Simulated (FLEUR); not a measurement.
**SnO: 5 runs along one coordinate**

System: SnO (P4/nmm, 4 atoms in the cell).
Method: Kohn-Sham DFT of a periodic cell, LDA, all-electron, no spin polarisation (FLEUR MaX-R8.1 (later development tree)).

The 5 runs differ only in the geometry, by an even scaling of the cell at fixed fractional positions. The structure derives from a Materials Project entry.

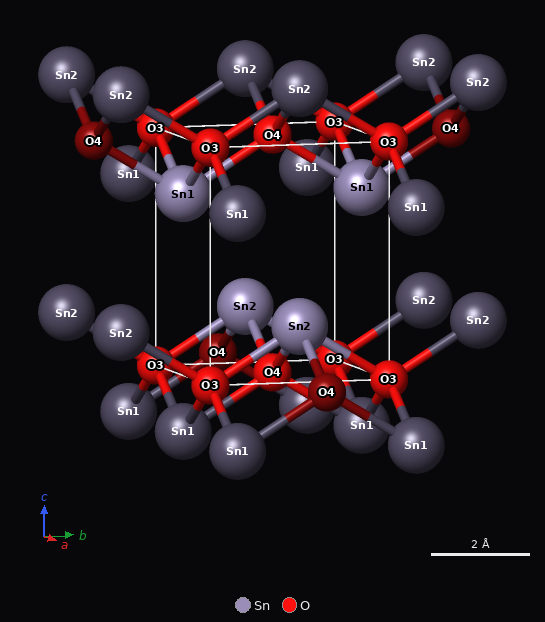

Figure 1. The structure of run 3 (ball-and-stick view of the cell of the calculation, seen slightly off an axis; neighbours outside the cell are drawn fainter; atoms are numbered from 1 in the order of the input). An atom can appear more than once, as a periodic image.

## Input of run 3
```
<?xml version="1.0" encoding="UTF-8" standalone="no"?>
<fleurInput fleurInputVersion="0.39">
   <comment>
      SnO                                                                                                 
   </comment>
   <calculationSetup>
      <cutoffs Kmax="4.53" Gmax="14.0" GmaxXC="14.0" numbands="0"/>
      <scfLoop itmax="60" minDistance="0.00001" maxIterBroyd="15" imix="Anderson" alpha="0.05" precondParam="0.0" spinf="2.0" sdNocoIR="T"/>
      <coreElectrons ctail="T" frcor="F" kcrel="0" coretail_lmax="0"/>
      <xcFunctional name="vwn" relativisticCorrections="F"/>
      <magnetism jspins="1"/>
      <soc l_soc="F" theta="0.0" phi="0.0" spav="F"/>
      <expertModes spex="0" secvar="F"/>
      <geometryOptimization l_f="F" forcealpha="1.0" forcemix="BFGS" epsdisp="0.00001" epsforce="0.00001"/>
      <ldaU l_linMix="F" mixParam="0.05" spinf="1.0"/>
   </calculationSetup>
   <cell>
      <bzIntegration valenceElectrons="56.0" mode="hist" fermiSmearingEnergy="0.00183747">
         <kPointListSelection listName="default-1"/>
         <!-- k-points included here -->
         <xi:include xmlns:xi="http://www.w3.org/2001/XInclude" href="kpts.xml"> </xi:include>
      </bzIntegration>
      <!-- symmetry operations included here -->
      <xi:include xmlns:xi="http://www.w3.org/2001/XInclude" href="sym.xml"> </xi:include>
      <bulkLattice scale="1.0000000000">
         <bravaisMatrix>
            <row-1>    7.2068394884961444     0.0000000000000000     0.0000000000000000</row-1>
            <row-2>    0.0000000000000000     7.2068394884961444     0.0000000000000000</row-2>
            <row-3>    0.0000000000000000     0.0000000000000000     9.2349277316651968</row-3>
         </bravaisMatrix>
      </bulkLattice>
   </cell>
   <atomSpecies>
      <species name="Tin (Sn)" element="Sn" atomicNumber="50">
         <mtSphere radius="2.19" gridPoints="747" logIncrement="0.017"/>
         <atomicCutoffs lmax="9" lnonsphr="9"/>
         <electronConfig flipSpins="F">
            <coreConfig>(1s1/2) (2s1/2) (2p1/2) (2p3/2) (3s1/2) (3p1/2) (3p3/2) (3d3/2) (3d5/2)</coreConfig>
            <valenceConfig>(4s1/2) (4p1/2) (4p3/2) (5s1/2) (4d3/2) (4d5/2) (5p1/2) (5p3/2)</valenceConfig>
            <stateOccupation state="(5p1/2)" spinUp="0.333333" spinDown="0.333333"/>
            <stateOccupation state="(5p3/2)" spinUp="0.666667" spinDown="0.666667"/>
         </electronConfig>
         <energyParameters s="5" p="5" d="4" f="4"/>
         <lo type="SCLO" l="0" n="4" eDeriv="0"/>
         <lo type="SCLO" l="1" n="4" eDeriv="0"/>
         <lo type="SCLO" l="1" n="4" eDeriv="1"/>
         <lo type="SCLO" l="2" n="4" eDeriv="2"/>
         <lo type="SCLO" l="3" n="4" eDeriv="2"/>
      </species>
      <species name="Oxygen (O)" element="O" atomicNumber="8">
         <mtSphere radius="1.59" gridPoints="539" logIncrement="0.02"/>
         <atomicCutoffs lmax="8" lnonsphr="8"/>
         <electronConfig flipSpins="F">
            <coreConfig>(1s1/2)</coreConfig>
            <valenceConfig>(2s1/2) (2p1/2) (2p3/2)</valenceConfig>
            <stateOccupation state="(2p1/2)" spinUp="0.666667" spinDown="0.666667"/>
            <stateOccupation state="(2p3/2)" spinUp="1.333333" spinDown="1.333333"/>
         </electronConfig>
         <energyParameters s="2" p="2" d="3" f="4"/>
         <lo type="SCLO" l="0" n="2" eDeriv="2"/>
         <lo type="SCLO" l="1" n="2" eDeriv="2"/>
         <lo type="SCLO" l="2" n="3" eDeriv="2"/>
      </species>
   </atomSpecies>
   <atomGroups>
      <atomGroup species="Tin (Sn)">
         <relPos label="                   1">1.000/4.000 -1.000/4.000 -.2353738600</relPos>
         <relPos label="                   2">-1.000/4.000 1.000/4.000 .2353738600</relPos>
         <force calculate="T" relaxXYZ="TTT"/>
      </atomGroup>
      <atomGroup species="Oxygen (O)">
         <relPos label="                   3">-1.000/4.000 -1.000/4.000 .0000000000</relPos>
         <relPos label="                   4">1.000/4.000 1.000/4.000 .0000000000</relPos>
         <force calculate="T" relaxXYZ="TTT"/>
      </atomGroup>
   </atomGroups>
   <output dos="F" band="F" slice="F">
      <checks vchk="F" cdinf="F"/>
      <bandDOS minEnergy="-.5*Htr" maxEnergy="0.5*Htr" sigma="0.015" storeEVData="T"/>
      <vacuumDOS vacdos="F" integ="F" star="F" nstars="0" locx1="0.0" locy1="0.0" locx2="0.0" locy2="0.0" nstm="0" tworkf="0.0"/>
      <unfoldingBand unfoldBand="F" supercellX="1" supercellY="1" supercellZ="1"/>
      <plotting iplot="0" polar="F">
         <plot TwoD="T" vec1="  1.0  0.0  0.0" vec2="  0.0  1.0  0.0" vec3="  0.0  0.0  1.0" zero="  0.0  0.0  0.0" file="plot"/>
      </plotting>
      <chargeDensitySlicing numkpt="0" minEigenval="0.0" maxEigenval="0.0" nnne="0" pallst="F"/>
      <specialOutput eonly="F"/>
      <moessbauerParams electricFieldGradient="T" isomerShift="T" coreHyperfine="T" valenceHyperfine="T"/>
      <magneticCircularDichroism mcd="F" energyLo="-10.0" energyUp="0.0"/>
   </output>
  <!-- We include the file relax.xml here to enable relaxations (see documentation) -->
  <xi:include xmlns:xi="http://www.w3.org/2001/XInclude" href="relax.xml"> <xi:fallback/> </xi:include>
</fleurInput>
```

Command:
```bash
inpgen -f crystal.txt -profile fastHighL; fleur_MPI
```

Lattice vectors (Å) and fractional positions of run 3:
```
   3.813695    0.000000    0.000000
   0.000000    3.813695    0.000000
   0.000000    0.000000    4.886913
Sn  0.500000  0.000000  0.764626
Sn  0.000000  0.500000  0.235374
O   0.000000  0.000000  0.000000
O   0.500000  0.500000  0.000000
```

Run 2 has the same physical settings and fractional positions; its lattice vectors (Å) are:
```
   3.762152    0.000000    0.000000
   0.000000    3.762152    0.000000
   0.000000    0.000000    4.820866
```

## Results, with one run withheld

```csv
run,volume per atom (Å³),"free energy per atom, from the lowest run given (meV)",gap on the mesh (eV)
1,16.703,0.00,0.25
2,17.058,?,?
3,17.769,3.05,0.46
4,18.480,25.37,0.58
5,18.835,41.33,0.64
```

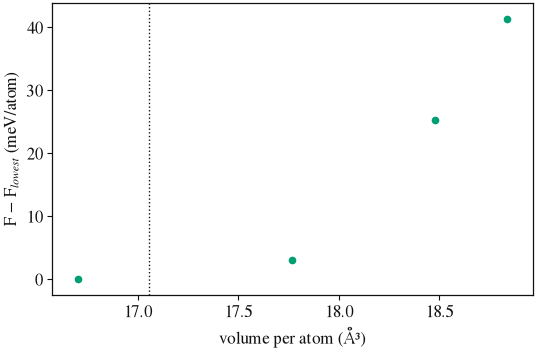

Figure 2. Free energy per atom of the runs given; the dotted line marks run 2.

Fit the runs given and predict run 2.

A quadratic polynomial in V^(−2/3) (the Birch–Murnaghan form), fitted to the 4 runs given, misses them by at most 0.04 meV per atom. With x = V^(−2/3) − 0.14606 Å⁻², it reads F = 6.4591 − 4686.1 x + 5.3874e+05 x² (meV per atom). At run 2 it gives −3.60 meV per atom, and the run itself gives −3.77. The fit has its minimum at 17.143 Å³ per atom, where V d²F/dV² gives 101 GPa. Cell shape and fractional positions are held, so this is the stiffness under even scaling; the relaxed bulk modulus wasn't computed and can be far lower in a crystal of layers, chains or molecules like this one. The gap on the mesh goes, without turning, from 0.25 eV in run 1 to 0.64 eV in run 5; run 2 has 0.32 eV. These are gaps of this functional on this mesh, which can miss the band edges; they aren't the measured gap.

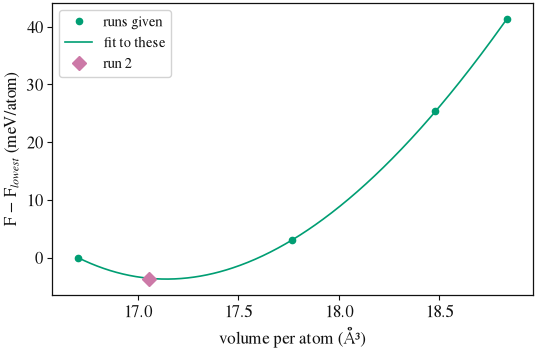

Figure 3. The fit and the withheld run.

## Output (run 2)
```
Welcome to FLEUR        (www.flapw.de)
      MaX-Release 8.1          (www.max-centre.eu)

 ========== k-point set info ==========
 Selected k-point list: default-1
 k-point list type: mesh
 7 x 7 x 6
 Number of k points: 40

 ------------Calculation Setup---------------------------
 Number of MPI-tasks      :            1
 Number of PE/node        :            1
 Number of OMP-threads    :            1
 Most efficient MPI parallelization for:
           1           2           4           5           8          10          20          40
 Additional eigenvalue parallelization possible
 Number of basis functions:          880
 Approximate size of matrices (H+S) per k-point:         0.012 GB
 --------------------------------------------------------

 Iteration:     1   Distance:      21.31449901 me/bohr^3

 Iteration:     2   Distance:      17.60833173 me/bohr^3

 Iteration:     3   Distance:       5.81823265 me/bohr^3

 Iteration:     4   Distance:       6.19214322 me/bohr^3

 Iteration:     5   Distance:       1.16255947 me/bohr^3

 Iteration:     6   Distance:       0.36789440 me/bohr^3

 Iteration:     7   Distance:       0.28713171 me/bohr^3

 Iteration:     8   Distance:       0.06869975 me/bohr^3

 Iteration:     9   Distance:       0.06475383 me/bohr^3

 Iteration:    10   Distance:       0.01309245 me/bohr^3

 Iteration:    11   Distance:       0.00497737 me/bohr^3

 Iteration:    12   Distance:       0.00235004 me/bohr^3

 Iteration:    13   Distance:       0.00012302 me/bohr^3

 Iteration:    14   Distance:       0.00012731 me/bohr^3

 Iteration:    15   Distance:       0.00001836 me/bohr^3

 Iteration:    16   Distance:       0.00001722 me/bohr^3

 Iteration:    17   Distance:       0.00000655 me/bohr^3

 ********************************************************************
 Run finished successfully
 Stop message:
   all done
 ********************************************************************
```

Cost: 5 timed runs behind this (LDA equation of state; inputs of 4 atoms) took 1.7 to 2.3 min of wall time each (median 1.8 min), on one thread of Intel Xeon 6975P-C (Granite Rapids). The hosts were shared with other jobs, which can slow a run.
